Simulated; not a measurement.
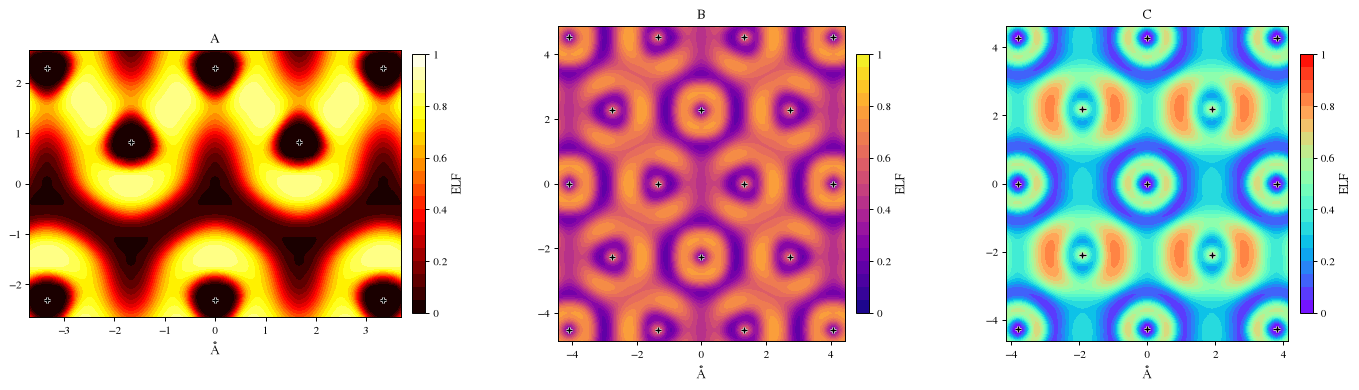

The ELF of 3 systems, each on a plane through atoms (crosses mark nuclei in the plane).

All numbers below come from Kohn-Sham DFT of a periodic cell, PBEsol, built-in PAW.

System 1: TiSi, the (010) plane of the conventional cell. Space group Amm2; a cell that goes back to a database of computed crystals (as listed there, or changed since), not necessarily the ambient phase; computed pressure about −4 GPa in this cell.

```cif
data_structure
_symmetry_space_group_name_H-M 'P 1'
_symmetry_Int_Tables_number 1
_cell_length_a 3.7989
_cell_length_b 3.6134
_cell_length_c 4.2790
_cell_angle_alpha 90.000
_cell_angle_beta 90.000
_cell_angle_gamma 90.000
_cell_volume 58.74
loop_
_atom_site_label
_atom_site_type_symbol
_atom_site_fract_x
_atom_site_fract_y
_atom_site_fract_z
_atom_site_occupancy
Ti1 Ti 0.00000 0.00000 0.04484 1
Ti2 Ti 0.00000 0.50000 0.54484 1
Si1 Si 0.50000 0.50000 0.05666 1
Si2 Si 0.50000 0.00000 0.55666 1
```

System 2: Si₂Mo, the (110) plane of the conventional cell. Space group I4/mmm; computed pressure about −10 GPa in this cell.

```yaml
crystal:
  lattice:
    - [3.20000, 0.00000, 0.00000]
    - [0.00000, 3.20000, 0.00000]
    - [0.00000, 0.00000, 8.17544]
  atoms:
    - { symbol: Mo, position: [0.00000, 0.00000, 0.00000] }
    - { symbol: Mo, position: [0.50000, 0.50000, 0.50000] }
    - { symbol: Si, position: [0.00000, 0.00000, 0.66316] }
    - { symbol: Si, position: [0.50000, 0.50000, 0.16316] }
    - { symbol: Si, position: [0.00000, 0.00000, 0.33684] }
    - { symbol: Si, position: [0.50000, 0.50000, 0.83684] }
```

System 3: P, the (010) plane of the conventional cell. Space group Cmce; a cell that goes back to a database of computed crystals (as listed there, or changed since), not necessarily the ambient phase; computed pressure about −3 GPa in this cell.

Match each panel to its system.

Panel A is system 3, P: the plane holds P. P–P (2.23 Å): the ELF peaks at about 0.90 between the atoms (a shared electron pair). Panel B is system 2, Si₂Mo: the plane holds Mo and Si. Si–Mo (2.63 Å): the ELF peaks at about 0.75 in the valence shell of Si, 0.9 Å from its nucleus, and is about 0.45 at the midpoint. Panel C is system 1, TiSi: the plane holds Ti and Si. Ti–Si (2.82 Å): the ELF peaks at about 0.70 in the valence shell of Si, 1.0 Å from its nucleus, and is about 0.35 at the midpoint.

Wall times: PBEsol single point (2 runs, 2 to 4 atoms), 2.4 to 7.7 s each on 1 to 2 threads; PBEsol relaxation (3 atoms), 7.3 s on 2 threads. They ran on Arm Neoverse V2 or Intel Xeon at 2.3 GHz. Launch command of the longest: `dft run input.yaml --threads 1 --pin off --max-ram 3584MiB --backend cpu --events-out ev --progress --plain --runs-dir out`. This isn't a like-for-like benchmark. The hosts were shared, and the program was a development build.
